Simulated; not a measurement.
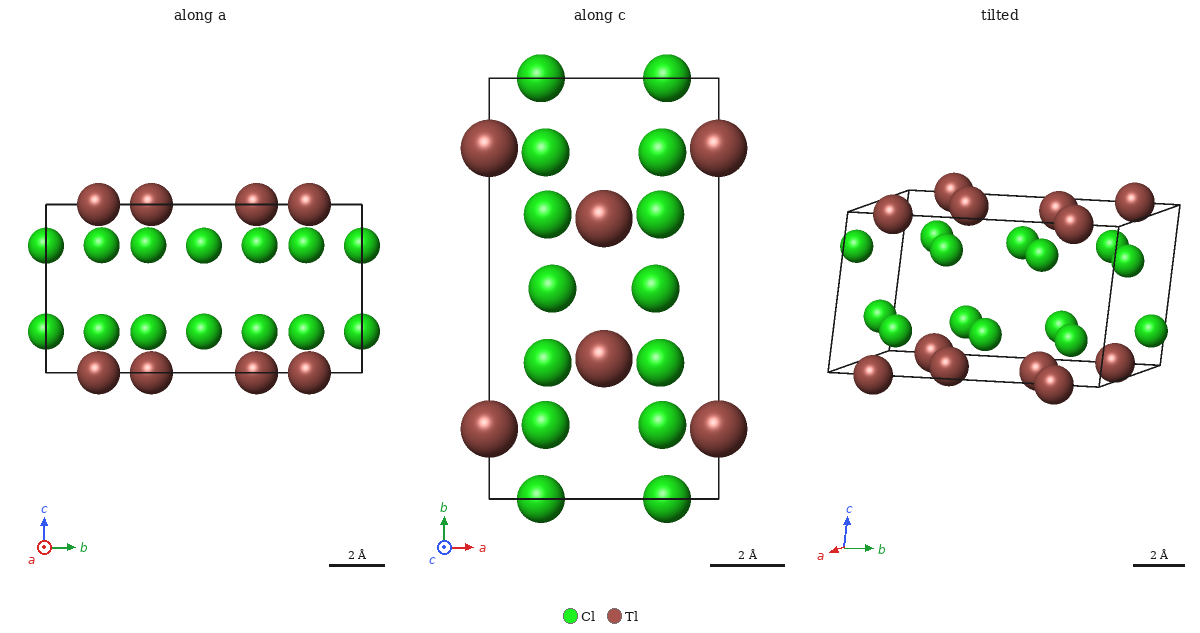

An orthographic spheres-only view of the structure, along the a axis, along the c axis and slightly off an axis. Atoms at the boundary of the conventional unit cell (the box) are drawn once for each face, edge or corner they touch. Cell: a = 6.646 Å, b = 11.505 Å, c = 6.494 Å, α = 90.00°, β = 109.37°, γ = 90.00°.

What is this?

The material is TlCl$_{3}$. The lattice is base-centred monoclinic and the space group C2/m (No. 12). One cell contains 4 Tl, 12 Cl, 16 atoms in all. Each Cl has two Tl in a bent arrangement at about 2.6 Å. The neighbours of Tl are six Cl in an octahedral arrangement at about 2.6 Å.

Provenance: a structure based on an entry of the Materials Project. Earlier steps of the study may have refined or changed the cell and positions. The program was used for an electronic-structure calculation on it.

Cost: the PBEsol single point behind this (8 atoms in its input) took 6.6 s of wall time on 2 threads of Arm Neoverse V1, with a peak memory of 0.55 GiB. The host was shared, and the program was a development build.
